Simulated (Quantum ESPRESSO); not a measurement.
Electronic-structure run, with input and output: Ge (part 1 of 3)

The run: band-structure run of Ge (Fmmm, 4 atoms in the cell). Method and program: Kohn-Sham DFT of a periodic cell, PBEsol, GBRV 1.5 PBEsol, no spin polarisation (Quantum ESPRESSO 7.5).

The structure derives from a Materials Project entry.

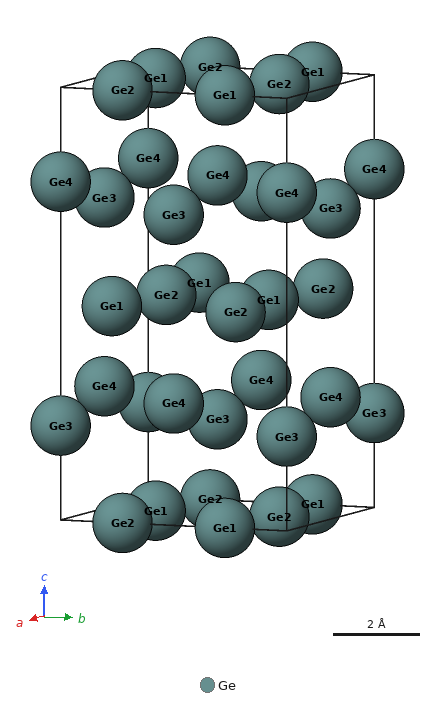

*The structure as given in the input (spheres-only view of the cell 4 times as large as that of the calculation, set on its symmetry axes, seen slightly off an axis; atoms are numbered from 1 in the order of the input). An atom can appear more than once, as a periodic image.*

### The input
```
&CONTROL
  calculation = 'scf'
  prefix = 'pwscf'
  outdir = './tmp'
  pseudo_dir = './pseudo'
  tprnfor = .true.
  tstress = .true.
  disk_io = 'low'
/
&SYSTEM
  ibrav = 0
  celldm(1) = 8
  nat = 4
  ntyp = 1
  ecutwfc = 45
  ecutrho = 360
  nbnd = 38
  occupations = 'smearing'
  smearing = 'fd'
  degauss = 0.00367493
/
&ELECTRONS
  conv_thr = 8d-10
  electron_maxstep = 120
  mixing_beta = 0.5
/
ATOMIC_SPECIES
Ge    72.6300 ge_pbesol_v1.4.uspp.F.UPF
CELL_PARAMETERS alat
  0.0000000000000   0.6816572833597   1.2084007244167
  0.6213648627062   0.0000000000000   1.2084007244167
  0.6213648627062   0.6816572833597   0.0000000000000
ATOMIC_POSITIONS crystal
Ge     0.7264900000    0.2735100000    0.7264900000
Ge     0.2735100000    0.7264900000    0.2735100000
Ge     0.2181330000    0.2181330000    0.7818670000
Ge     0.7818670000    0.7818670000    0.2181330000
K_POINTS automatic
7 7 7 0 0 0
```

### File bands.in
```
&CONTROL
  calculation = 'bands'
  prefix = 'pwscf'
  outdir = './tmp'
  pseudo_dir = './pseudo'
  disk_io = 'low'
  verbosity = 'high'
/
&SYSTEM
  ibrav = 0
  celldm(1) = 8
  nat = 4
  ntyp = 1
  ecutwfc = 45
  ecutrho = 360
  nbnd = 38
  occupations = 'smearing'
  smearing = 'fd'
  degauss = 0.00367493
/
&ELECTRONS
  conv_thr = 1d-08
  electron_maxstep = 120
  mixing_beta = 0.5
  diago_full_acc = .true.
  startingwfc = 'random'
/
ATOMIC_SPECIES
Ge    72.6300 ge_pbesol_v1.4.uspp.F.UPF
CELL_PARAMETERS alat
  0.0000000000000   0.6816572833597   1.2084007244167
  0.6213648627062   0.0000000000000   1.2084007244167
  0.6213648627062   0.6816572833597   0.0000000000000
ATOMIC_POSITIONS crystal
Ge     0.7264900000    0.2735100000    0.7264900000
Ge     0.2735100000    0.7264900000    0.2735100000
Ge     0.2181330000    0.2181330000    0.7818670000
Ge     0.7818670000    0.7818670000    0.2181330000
K_POINTS crystal
60
 0.0000000000  0.0000000000  0.0000000000 1
 0.0833333333  0.0000000000  0.0833333333 1
 0.1666666667  0.0000000000  0.1666666667 1
 0.2500000000  0.0000000000  0.2500000000 1
 0.3333333333  0.0000000000  0.3333333333 1
 0.4166666667  0.0000000000  0.4166666667 1
 0.5000000000  0.0000000000  0.5000000000 1
 0.5000000000  0.1083705569  0.6083705569 1
 0.4476313230  0.1518849394  0.5995162624 1
 0.3952626459  0.1953993220  0.5906619679 1
 0.3428939689  0.2389137046  0.5818076735 1
 0.2905252918  0.2824280872  0.5729533790 1
 0.2381566148  0.3259424697  0.5640990845 1
 0.1857879378  0.3694568523  0.5552447900 1
 0.1334192607  0.4129712349  0.5463904956 1
 0.0810505837  0.4564856174  0.5375362011 1
 0.0286819066  0.5000000000  0.5286819066 1
 0.0000000000  0.5000000000  0.5000000000 1
 0.0000000000  0.4375000000  0.4375000000 1
 0.0000000000  0.3750000000  0.3750000000 1
 0.0000000000  0.3125000000  0.3125000000 1
 0.0000000000  0.2500000000  0.2500000000 1
 0.0000000000  0.1875000000  0.1875000000 1
 0.0000000000  0.1250000000  0.1250000000 1
 0.0000000000  0.0625000000  0.0625000000 1
 0.0000000000  0.0000000000  0.0000000000 1
 0.1250000000  0.1250000000  0.0000000000 1
 0.2500000000  0.2500000000  0.0000000000 1
 0.3750000000  0.3750000000  0.0000000000 1
 0.5000000000  0.5000000000  0.0000000000 1
 0.5673311562  0.5000000000  0.0673311562 1
 0.6346623124  0.5000000000  0.1346623124 1
 0.7019934686  0.5000000000  0.2019934686 1
 0.7693246248  0.5000000000  0.2693246248 1
 0.8366557810  0.5000000000  0.3366557810 1
 0.9039869372  0.5000000000  0.4039869372 1
 0.9713180934  0.5000000000  0.4713180934 1
 0.9098640972  0.4098640972  0.5000000000 1
 0.7732427315  0.3093662504  0.5361235190 1
 0.6366213657  0.2088684037  0.5722470379 1
 0.5000000000  0.1083705569  0.6083705569 1
 0.5000000000  0.8916294431  0.3916294431 1
 0.5000000000  0.8263578693  0.3263578693 1
 0.5000000000  0.7610862954  0.2610862954 1
 0.5000000000  0.6958147216  0.1958147216 1
 0.5000000000  0.6305431477  0.1305431477 1
 0.5000000000  0.5652715739  0.0652715739 1
 0.5000000000  0.5000000000  0.0000000000 1
 0.0000000000  0.5000000000  0.5000000000 1
 0.0901359028  0.5901359028  0.5000000000 1
 0.9098640972  0.4098640972  0.5000000000 1
 0.7732427315  0.2732427315  0.5000000000 1
 0.6366213657  0.1366213657  0.5000000000 1
 0.5000000000  0.0000000000  0.5000000000 1
 0.5000000000  0.5000000000  0.5000000000 1
 0.4000000000  0.4000000000  0.4000000000 1
 0.3000000000  0.3000000000  0.3000000000 1
 0.2000000000  0.2000000000  0.2000000000 1
 0.1000000000  0.1000000000  0.1000000000 1
 0.0000000000  0.0000000000  0.0000000000 1
```

Run as:
```bash
OMP_NUM_THREADS=1 mpirun -n 2 pw.x -nk 2 -in pw.in > pw.out
OMP_NUM_THREADS=1 mpirun -n 2 pw.x -nk 2 -in bands.in > bands.out
```

### Output
```
This program is part of the open-source Quantum ESPRESSO suite
     for quantum simulation of materials; please cite
         "P. Giannozzi et al., J. Phys.:Condens. Matter 21 395502 (2009);
         "P. Giannozzi et al., J. Phys.:Condens. Matter 29 465901 (2017);
         "P. Giannozzi et al., J. Chem. Phys. 152 154105 (2020);
          URL
     in publications or presentations arising from this work. More details at

     Message from routine setup:
     using ibrav=0 with symmetry is DISCOURAGED, use correct ibrav instead

     K-points division:     npool     =       2
     Subspace diagonalization in iterative solution of the eigenvalue problem:
     a serial algorithm will be used

     G-vector sticks info
     --------------------
     sticks:   dense  smooth     PW     G-vecs:    dense   smooth      PW
     Sum        2181    1089    325                60405    21351    3497

     Using Slab Decomposition

     bravais-lattice index     =            0
     lattice parameter (alat)  =       8.0000  a.u.
     unit-cell volume          =     524.1115 (a.u.)^3
     number of atoms/cell      =            4
     number of atomic types    =            1
     number of electrons       =        56.00
     number of Kohn-Sham states=           38
     kinetic-energy cutoff     =      45.0000  Ry
     charge density cutoff     =     360.0000  Ry
     scf convergence threshold =      8.0E-10
     mixing beta               =       0.5000
     number of iterations used =            8  plain     mixing
     Exchange-correlation= SLA  PW   PSX  PSC
                           (   1   4  10   8   0   0   0)

     celldm(1)=   8.000000  celldm(2)=   0.000000  celldm(3)=   0.000000
     celldm(4)=   0.000000  celldm(5)=   0.000000  celldm(6)=   0.000000

     crystal axes: (cart. coord. in units of alat)
               a(1) = (   0.000000   0.681657   1.208401 )
               a(2) = (   0.621365   0.000000   1.208401 )
               a(3) = (   0.621365   0.681657   0.000000 )

     reciprocal axes: (cart. coord. in units 2 pi/alat)
               b(1) = ( -0.804680  0.733506  0.413770 )
               b(2) = (  0.804680 -0.733506  0.413770 )
               b(3) = (  0.804680  0.733506 -0.413770 )

     PseudoPot. # 1 for Ge read from file:
     ge_pbesol_v1.4.uspp.F.UPF
     Pseudo is Ultrasoft + core correction, Zval = 14.0
     Generated by new atomic code, or converted to UPF format
     Using radial grid of  873 points,  6 beta functions with:
                l(1) =   0
                l(2) =   0
                l(3) =   1
                l(4) =   1
                l(5) =   2
                l(6) =   2
     Q(r) pseudized with  8 coefficients,  rinner =    1.400   1.400   1.400
                                                       1.400   1.400

     atomic species   valence    mass     pseudopotential
     Ge               14.00    72.63000     Ge( 1.00)

      8 Sym. Ops., with inversion, found

   Cartesian axes

     site n.     atom                  positions (alat units)
         1        Ge     tau(   1) = (   0.6213649   0.9904344   1.2084007  )
         2        Ge     tau(   2) = (   0.6213649   0.3728802   1.2084007  )
         3        Ge     tau(   3) = (   0.6213649   0.6816573   0.5271842  )
         4        Ge     tau(   4) = (   0.6213649   0.6816573   1.8896173  )

     number of k points=    64  Fermi-Dirac smearing, width (Ry)=  0.0037
                       cart. coord. in units 2pi/alat
        k(    1) = (   0.0000000   0.0000000   0.0000000), wk =   0.0058309
        k(    2) = (   0.1149543   0.1047866  -0.0591100), wk =   0.0466472
        k(    3) = (   0.2299086   0.2095733  -0.1182200), wk =   0.0466472
        k(    4) = (   0.3448629   0.3143599  -0.1773300), wk =   0.0466472
        k(    5) = (   0.2299086   0.0000000  -0.0000000), wk =   0.0116618
        k(    6) = (   0.3448629   0.1047866  -0.0591100), wk =   0.0466472
        k(    7) = (   0.4598173   0.2095733  -0.1182200), wk =   0.0466472
        k(    8) = (  -0.2299086  -0.4191465   0.2364400), wk =   0.0466472
        k(    9) = (  -0.1149543  -0.3143599   0.1773300), wk =   0.0466472
        k(   10) = (  -0.0000000  -0.2095733   0.1182200), wk =   0.0233236
        k(   11) = (   0.4598173   0.0000000  -0.0000000), wk =   0.0116618
        k(   12) = (   0.5747716   0.1047866  -0.0591100), wk =   0.0466472
        k(   13) = (  -0.1149543  -0.5239332   0.2955500), wk =   0.0466472
        k(   14) = (  -0.0000000  -0.4191465   0.2364400), wk =   0.0233236
        k(   15) = (   0.6897259   0.0000000   0.0000000), wk =   0.0116618
        k(   16) = (  -0.0000000  -0.6287198   0.3546600), wk =   0.0233236
        k(   17) = (   0.0000000   0.2095733  -0.0000000), wk =   0.0116618
        k(   18) = (   0.1149543   0.3143599  -0.0591100), wk =   0.0466472
        k(   19) = (   0.2299086   0.4191465  -0.1182200), wk =   0.0466472
        k(   20) = (  -0.4598173  -0.2095733   0.2364400), wk =   0.0466472
        k(   21) = (  -0.3448629  -0.1047866   0.1773300), wk =   0.0466472
        k(   22) = (  -0.2299086  -0.0000000   0.1182200), wk =   0.0233236
        k(   23) = (  -0.0000000   0.0000000   0.1182200), wk =   0.0116618
        k(   24) = (   0.2299086   0.2095733  -0.0000000), wk =   0.0233236
        k(   25) = (   0.3448629   0.3143599  -0.0591100), wk =   0.0466472
        k(   26) = (  -0.3448629  -0.3143599   0.2955500), wk =   0.0466472
        k(   27) = (  -0.2299086  -0.2095733   0.2364400), wk =   0.0466472
        k(   28) = (  -0.1149543  -0.1047866   0.1773300), wk =   0.0466472
        k(   29) = (   0.4598173   0.2095733   0.0000000), wk =   0.0233236
        k(   30) = (  -0.2299086  -0.4191465   0.3546600), wk =   0.0466472
        k(   31) = (  -0.1149543  -0.3143599   0.2955500), wk =   0.0466472
        k(   32) = (  -0.0000000  -0.2095733   0.2364400), wk =   0.0233236
        k(   33) = (   0.4598173   0.0000000   0.1182200), wk =   0.0233236
        k(   34) = (  -0.1149543  -0.5239332   0.4137700), wk =   0.0233236
        k(   35) = (   0.0000000  -0.4191465   0.3546600), wk =   0.0233236
        k(   36) = (  -0.2299086   0.6287198  -0.2364400), wk =   0.0466472
        k(   37) = (  -0.1149543   0.7335064  -0.2955500), wk =   0.0233236
        k(   38) = (  -0.1149543   0.5239332  -0.1773300), wk =   0.0466472
        k(   39) = (  -0.0000000   0.6287198  -0.2364400), wk =   0.0233236
        k(   40) = (  -0.0000000   0.4191465  -0.1182200), wk =   0.0233236
        k(   41) = (   0.0000000   0.4191465  -0.0000000), wk =   0.0116618
        k(   42) = (   0.1149543   0.5239332  -0.0591100), wk =   0.0466472
        k(   43) = (  -0.5747716  -0.1047866   0.2955500), wk =   0.0466472
        k(   44) = (  -0.4598173  -0.0000000   0.2364400), wk =   0.0233236
        k(   45) = (   0.2299086   0.4191465   0.0000000), wk =   0.0233236
        k(   46) = (  -0.4598173  -0.2095733   0.3546600), wk =   0.0466472
        k(   47) = (  -0.3448629  -0.1047866   0.2955500), wk =   0.0466472
        k(   48) = (  -0.2299086  -0.0000000   0.2364400), wk =   0.0233236
        k(   49) = (  -0.0000000   0.0000000   0.2364400), wk =   0.0116618
        k(   50) = (  -0.3448629  -0.3143599   0.4137700), wk =   0.0233236
        k(   51) = (  -0.2299086  -0.2095733   0.3546600), wk =   0.0466472
        k(   52) = (  -0.1149543  -0.1047866   0.2955500), wk =   0.0466472
        k(   53) = (  -0.1149543  -0.3143599   0.4137700), wk =   0.0233236
        k(   54) = (  -0.0000000  -0.2095733   0.3546600), wk =   0.0233236
        k(   55) = (  -0.1149543   0.7335064  -0.1773300), wk =   0.0233236
        k(   56) = (  -0.0000000   0.6287198  -0.1182200), wk =   0.0233236
        k(   57) = (  -0.0000000   0.6287198   0.0000000), wk =   0.0116618
        k(   58) = (  -0.6897259  -0.0000000   0.3546600), wk =   0.0233236
        k(   59) = (  -0.5747716  -0.1047866   0.4137700), wk =   0.0233236
        k(   60) = (  -0.4598173  -0.0000000   0.3546600), wk =   0.0233236
        k(   61) = (  -0.3448629  -0.1047866   0.4137700), wk =   0.0233236
        k(   62) = (  -0.2299086  -0.0000000   0.3546600), wk =   0.0233236
        k(   63) = (   0.0000000   0.0000000   0.3546600), wk =   0.0116618
        k(   64) = (  -0.1149543  -0.1047866   0.4137700), wk =   0.0233236

     Dense  grid:    60405 G-vectors     FFT dimensions: (  72,  72,  45)

     Smooth grid:    21351 G-vectors     FFT dimensions: (  48,  48,  32)

     Initial potential from superposition of free atoms

     starting charge      55.9968, renormalised to      56.0000
     Starting wfcs are   36 randomized atomic wfcs +    2 random wfcs

     Self-consistent Calculation

     iteration #  1     ecut=    45.00 Ry     beta= 0.50
     Davidson diagonalization with overlap
     ethr =  1.00E-02,  avg # of iterations =  3.8

     Threshold (ethr) on eigenvalues was too large:
     Diagonalizing with lowered threshold

     Davidson diagonalization with overlap
     ethr =  3.10E-05,  avg # of iterations =  5.5

     total energy              =    -852.70850489 Ry
     estimated scf accuracy    <       0.01797195 Ry

     iteration #  2     ecut=    45.00 Ry     beta= 0.50
     Davidson diagonalization with overlap
     ethr =  3.21E-05,  avg # of iterations =  1.3

     total energy              =    -852.70941756 Ry
     estimated scf accuracy    <       0.00354631 Ry

     iteration #  3     ecut=    45.00 Ry     beta= 0.50
     Davidson diagonalization with overlap
     ethr =  6.33E-06,  avg # of iterations =  2.0

     total energy              =    -852.70961318 Ry
     estimated scf accuracy    <       0.00153207 Ry

     iteration #  4     ecut=    45.00 Ry     beta= 0.50
     Davidson diagonalization with overlap
     ethr =  2.74E-06,  avg # of iterations =  2.5

     total energy              =    -852.70985019 Ry
     estimated scf accuracy    <       0.00007650 Ry

     iteration #  5     ecut=    45.00 Ry     beta= 0.50
     Davidson diagonalization with overlap
     ethr =  1.37E-07,  avg # of iterations =  1.0

     total energy              =    -852.70985610 Ry
     estimated scf accuracy    <       0.00000060 Ry

     iteration #  6     ecut=    45.00 Ry     beta= 0.50
     Davidson diagonalization with overlap
     ethr =  1.07E-09,  avg # of iterations =  3.0

     total energy              =    -852.70985630 Ry
     estimated scf accuracy    <       0.00000003 Ry

     iteration #  7     ecut=    45.00 Ry     beta= 0.50
     Davidson diagonalization with overlap
     ethr =  6.00E-11,  avg # of iterations =  2.5

     total energy              =    -852.70985631 Ry
     estimated scf accuracy    <          2.6E-09 Ry

     iteration #  8     ecut=    45.00 Ry     beta= 0.50
     Davidson diagonalization with overlap
     ethr =  4.67E-12,  avg # of iterations =  2.0

     End of self-consistent calculation

          k = 0.0000 0.0000 0.0000 (  2645 PWs)   bands (ev):
```

Timing: the PBEsol band structure behind this (4 atoms in its input) took 1.8 min of wall time on 2 MPI ranks of Arm Neoverse V1. The host was shared with other jobs.
